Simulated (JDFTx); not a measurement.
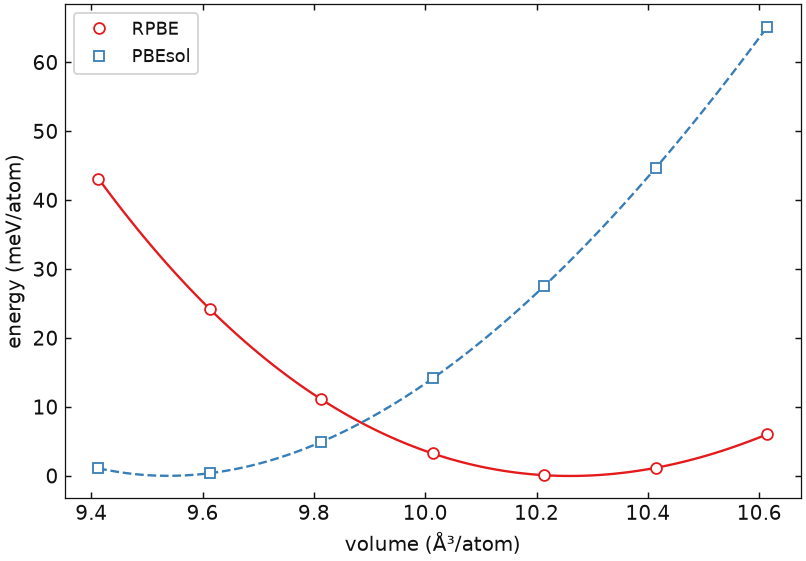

Plotted: energy against volume, with one curve for each functional, for FeO (space group Fm-3m).

Method: plane-wave DFT, collinear spins; energies at scaled volumes of the given cell, shape and fractions fixed, counted from the fit's minimum, third-order Birch-Murnaghan fit (JDFTx 1.7.0 (patched build)). All runs: collinear spin.

k mesh 11×11×11; occupations Fermi–Dirac; smearing width 0.05 eV; wave cutoff 1225 eV; density cutoff 9796 eV.

Settings that differ: RPBE: potentials PseudoDojo-SR-PBE-0.5-standard; PBEsol: potentials PseudoDojo-SR-PBEsol-0.4.1-standard.

Tabulate the plotted points.

RPBE:
```json
{"volume (Å³/atom)": "9.41", "energy (meV/atom)": "43.15"}
{"volume (Å³/atom)": "9.61", "energy (meV/atom)": "24.20"}
{"volume (Å³/atom)": "9.81", "energy (meV/atom)": "11.10"}
{"volume (Å³/atom)": "10.01", "energy (meV/atom)": "3.26"}
{"volume (Å³/atom)": "10.21", "energy (meV/atom)": "0.11"}
{"volume (Å³/atom)": "10.41", "energy (meV/atom)": "1.19"}
{"volume (Å³/atom)": "10.61", "energy (meV/atom)": "6.06"}
```

PBEsol:
```json
{"volume (Å³/atom)": "9.41", "energy (meV/atom)": "1.10"}
{"volume (Å³/atom)": "9.61", "energy (meV/atom)": "0.38"}
{"volume (Å³/atom)": "9.81", "energy (meV/atom)": "4.92"}
{"volume (Å³/atom)": "10.01", "energy (meV/atom)": "14.15"}
{"volume (Å³/atom)": "10.21", "energy (meV/atom)": "27.55"}
{"volume (Å³/atom)": "10.41", "energy (meV/atom)": "44.69"}
{"volume (Å³/atom)": "10.61", "energy (meV/atom)": "65.15"}
```
